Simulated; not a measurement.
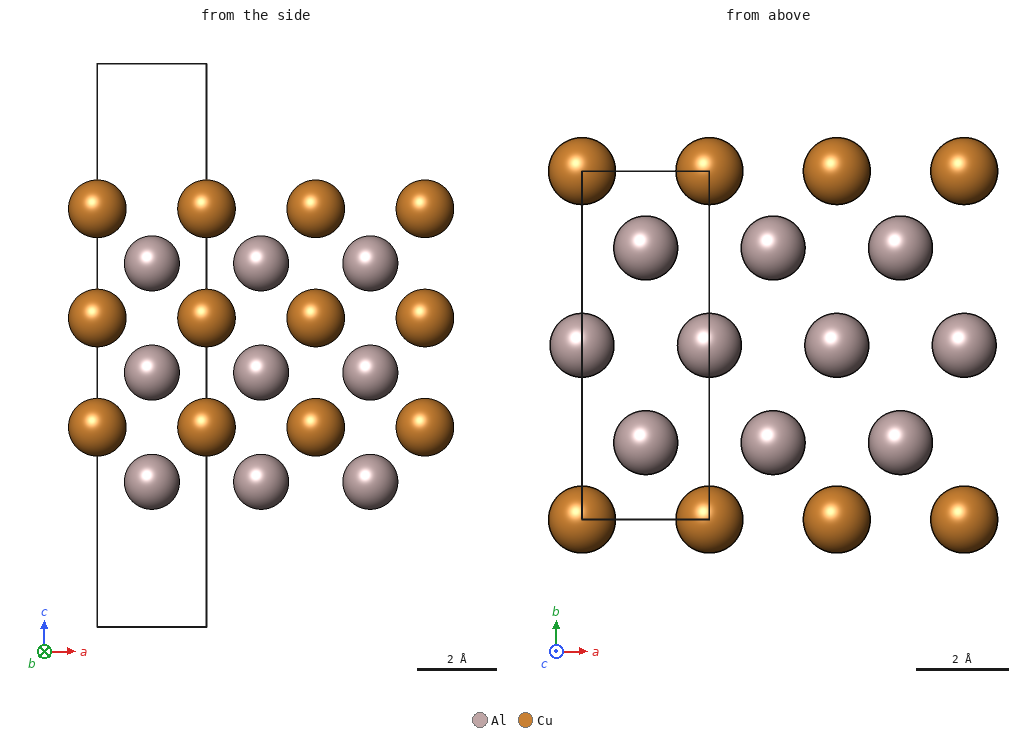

A spheres-only picture of a periodic slab, seen from the side and from above. The surface normal points up in side views; the box is the simulation cell. 3×1 cells are drawn in the plane, with atoms at the edges repeated.

The cell holds 9 Al, 3 Cu.

How is each face terminated?

The top face ends in Al and Cu, the bottom face in Al. The faces differ, so the slab can carry a dipole.

What is the thickness of the slab?

About 7 Å from the lowest to the highest atom, with about 7 Å of vacuum to the next image.

What is the order of the atomic planes, starting from the top?

Six planes: AlCu / Al / AlCu / Al / AlCu / Al.

Its origin is a structure listed in the Materials Project. The crystal was then opened or pressed together across a cut. A calculation with the program used it as input.

At this level of theory the run's own cell isn't at rest (forces up to 0.7 eV/Å), so its distances can differ from those at equilibrium, the more so the softer the solid.

Cost: the PBEsol single point behind this (12 atoms in its input) took 2.3 min (wall time) on 2 threads of Arm Neoverse V2, with a peak memory of 1.6 GiB. The host was shared, so the time is rough. The program was a development build.
